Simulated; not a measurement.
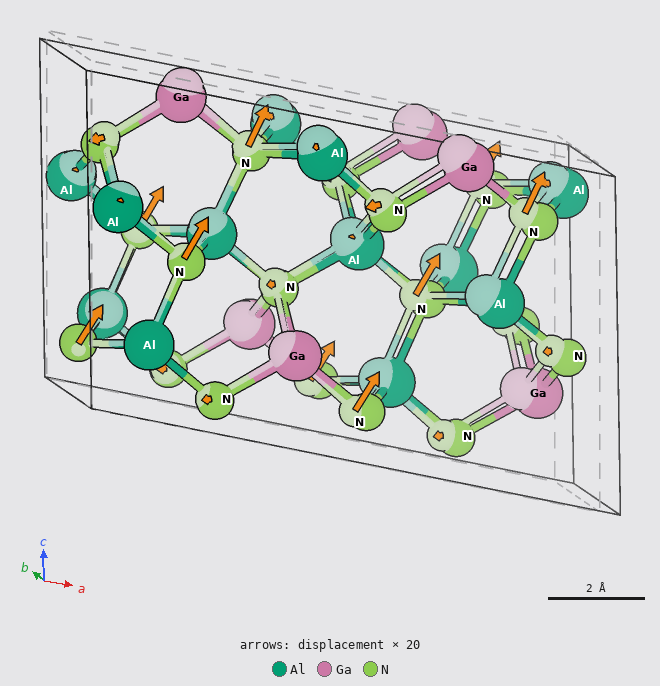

A crystal of Al$_{2}$GaN$_{3}$ (set up in Cm), drawn pale, and a changed version of it, drawn solid. The orange arrows show how the atoms are displaced (without the part that the change of the cell carries along), magnified 20 times. A ball-and-stick model of the conventional cell (2 times the calculation's cell), seen slightly off an axis. Lengths and directions refer to the drawn axes.

All numbers below come from an electronic-structure code, DFT PBEsol, scalar-relativistic, plane waves, PAW. (plane-wave cutoff 420 eV; k-point mesh 8 × 8 × 4; occupations gaussian; smearing width 0.02 eV; no spin polarisation)

### Describe the change and its computed effect.

Biaxial strain in the a–b plane, +4.0 %, is applied. The c axis and the atoms are relaxed. Cell: a 11.486 → 11.946 Å (+4.0 %), b 3.136 → 3.261 Å (+4.0 %), c 7.422 → 7.232 Å (−2.6 %), β 104.8° → 105.6°. Volume +5.0 %. The atom that moves furthest relative to the cell is an N atom (0.052 Å along [1 0 3]). By element the largest moves are N 0.052 Å, Al 0.007 Å, Ga 0.004 Å. Some distances before and after: Al–N 1.902 → 1.903 to 1.956 Å, Ga–N 1.935 → 1.962 to 1.980 Å, Ga–N 1.956 → 1.994 Å, Al–N 1.890 → 1.920 to 1.928 Å. The space group stays Cm (No. 8). Energy change: +37.5 meV per atom. Pressure: 0.0 GPa before, −8.9 GPa after. The principal stresses (compression positive) are −12.9 GPa along a, −13.7 GPa along b, none along the third axis. The gap on the k-mesh: 3.26 eV before, 2.60 eV after.

Wall times with 12 atoms in the input, where recorded: PBEsol single point, 27 s; PBEsol cell relaxation, 2.4 min. They ran on 2 threads of AMD EPYC 7R43 (Zen 3). Launch command: `dft run input.yaml --threads 2 --pin off --max-ram 5120MiB --backend cpu --events-out ev --progress --plain --runs-dir out`. The times give a sense of scale, and aren't a controlled comparison. The hosts were shared, so the times are rough. The program was a development build.
